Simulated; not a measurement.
ZnCu2SnSe4

Input file:

```
crystal:
  lattice:
    - [-2.8422782898, 2.8422782898, 5.7218103275]
    - [2.8422782898, -2.8422782898, 5.7218103275]
    - [2.8422782898, 2.8422782898, -5.7218103275]
  atoms:
    - { symbol: Zn, position: [0.0, 0.0, 0.0] }
    - { symbol: Cu, position: [0.75, 0.25, 0.5] }
    - { symbol: Cu, position: [0.25, 0.75, 0.5] }
    - { symbol: Sn, position: [0.5, 0.5, 0.0] }
    - { symbol: Se, position: [0.6250568729, 0.6250568729, 0.518413044] }
    - { symbol: Se, position: [0.3749431271, 0.8933561711, 0.0] }
    - { symbol: Se, position: [0.1066438289, 0.1066438289, 0.481586956] }
    - { symbol: Se, position: [0.8933561711, 0.3749431271, 0.0] }
basis:
  ecutwfc: 500
kpoints:
  mp_grid: { grid: [8, 8, 8] }
hamiltonian:
  xc: r2scan
scf:
  occupations: { method: gaussian, width: 0.1 }
output:
  forces: true
  stress: true
  eigenvalues: true
  write_density: true
  write_potential: true
  elf: true
  volumetric_format: npy
relax:
  adjacent_minimum: "off"
  f_tol: 0.02
  max_steps: 70
  cell: { stress_tol: 0.1 }
```

Launched as:

```sh
dft run input.yaml --threads 2 --pin off --max-ram 5120MiB --backend cpu --events-out ev --progress --plain --runs-dir out
```

Below, planes, directions and counts refer to the conventional cell (a = 5.69 Å, b = 5.69 Å, c = 11.42 Å, α = 90.00°, β = 90.00°, γ = 90.00°).

The fields are those of the run's last geometry, not of the input's.

Space group I-42m; computed without spin polarisation.

Level of theory: DFT r2SCAN, scalar-relativistic, plane waves, PAW.

What will maps of the valence pseudo-density and electron localisation function show?

Zn–Se (2.47 Å): ρ at the midpoint is about 0.46 e/Å³, with its minimum of 0.4 e/Å³ about 1.1 Å from Zn; the ELF is about 0.60 at the midpoint.
Sn–Se (2.58 Å): ρ at the midpoint is about 0.48 e/Å³; the ELF is about 0.65 at the midpoint.

Does the calculation give a band gap?

It has no gap at the Fermi level in this calculation; for some compounds with open d or f shells that is a failure of the functional, or of the magnetic order tried, and not a property.

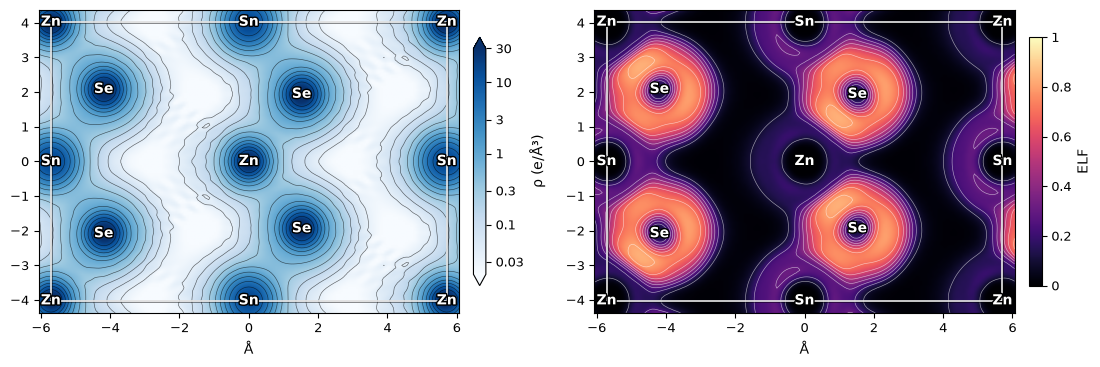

Computed valence pseudo-density and electron localisation function on the (110) plane of the conventional cell, in this order. 

The r2SCAN cell relaxation behind this (8 atoms in its input) took 2.9 min of wall time on 2 threads of Intel Xeon Platinum 8488C (Sapphire Rapids), with a peak memory of 1.6 GiB. The host was shared, and the program was a development build.
